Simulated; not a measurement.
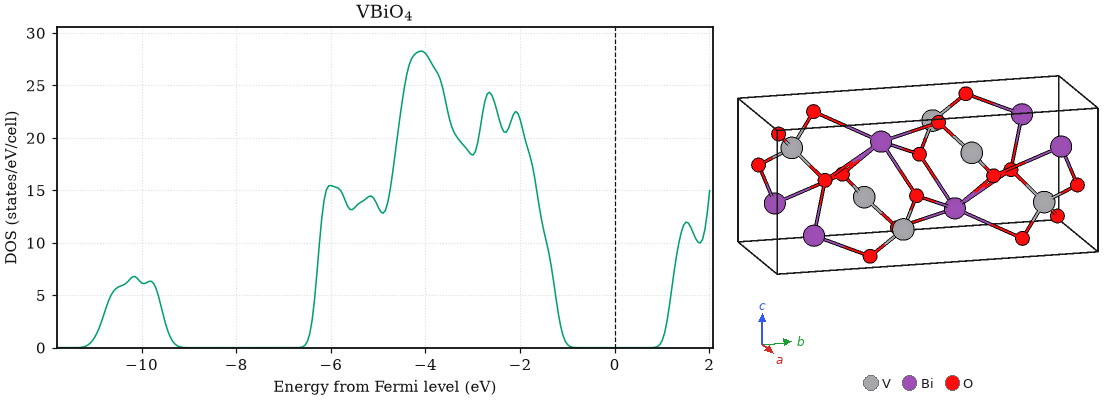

Density of states, beside the structure. Energies are counted from the Fermi level, put mid-gap where there is a gap. The curve is built from the levels of the k mesh with Gaussians 0.3 eV wide, which also blur the band edges.

System: VBiO$_{4}$, space group Pbcn, 24 atoms in the cell.

```yaml
crystal:
  lattice:
    - [5.02274, 0.00000, 0.00000]
    - [0.00000, 11.97954, 0.00000]
    - [0.00000, 0.00000, 5.30645]
  atoms:
    - { symbol: V, position: [0.00000, 0.60651, 0.75000] }
    - { symbol: V, position: [0.50000, 0.89349, 0.25000] }
    - { symbol: V, position: [0.00000, 0.39349, 0.25000] }
    - { symbol: V, position: [0.50000, 0.10651, 0.75000] }
    - { symbol: Bi, position: [0.00000, 0.88520, 0.75000] }
    - { symbol: Bi, position: [0.50000, 0.61480, 0.25000] }
    - { symbol: Bi, position: [0.00000, 0.11480, 0.25000] }
    - { symbol: Bi, position: [0.50000, 0.38520, 0.75000] }
    - { symbol: O, position: [0.24423, 0.96567, 0.08463] }
    - { symbol: O, position: [0.74423, 0.53433, 0.91537] }
    - { symbol: O, position: [0.25577, 0.53433, 0.58463] }
    - { symbol: O, position: [0.75577, 0.96567, 0.41537] }
    - { symbol: O, position: [0.75577, 0.03433, 0.91537] }
    - { symbol: O, position: [0.25577, 0.46567, 0.08463] }
    - { symbol: O, position: [0.74423, 0.46567, 0.41537] }
    - { symbol: O, position: [0.24423, 0.03433, 0.58463] }
    - { symbol: O, position: [0.64668, 0.80761, 0.04360] }
    - { symbol: O, position: [0.14668, 0.69239, 0.95640] }
    - { symbol: O, position: [0.85332, 0.69239, 0.54360] }
    - { symbol: O, position: [0.35332, 0.80761, 0.45640] }
    - { symbol: O, position: [0.35332, 0.19239, 0.95640] }
    - { symbol: O, position: [0.85332, 0.30761, 0.04360] }
    - { symbol: O, position: [0.14668, 0.30761, 0.45640] }
    - { symbol: O, position: [0.64668, 0.19239, 0.54360] }
```

DFT, PBE with spin-orbit coupling, plane waves, PAW, 6×2×6 k mesh, 420 eV cutoff.

Q: Metal or insulator, going by the density of states?

A: There is a gap; over the k points computed it is 2.39 eV.

Q: How wide is the upper valence band?

A: The upper group of valence states starts about 5.1 eV under the valence-band top (which lies at −1.2 eV on this axis), with a gap beneath it; it holds about 96 electrons a cell.

The atoms aren't at rest in this cell (largest force 0.4 eV/Å), so the relaxed material can differ.

The run behind this (24 atoms in its input) took 26 s of wall time on one NVIDIA H100 GPU, with 4 threads of AMD EPYC 7R13 (Zen 3). The host was shared, and the program was a development build.
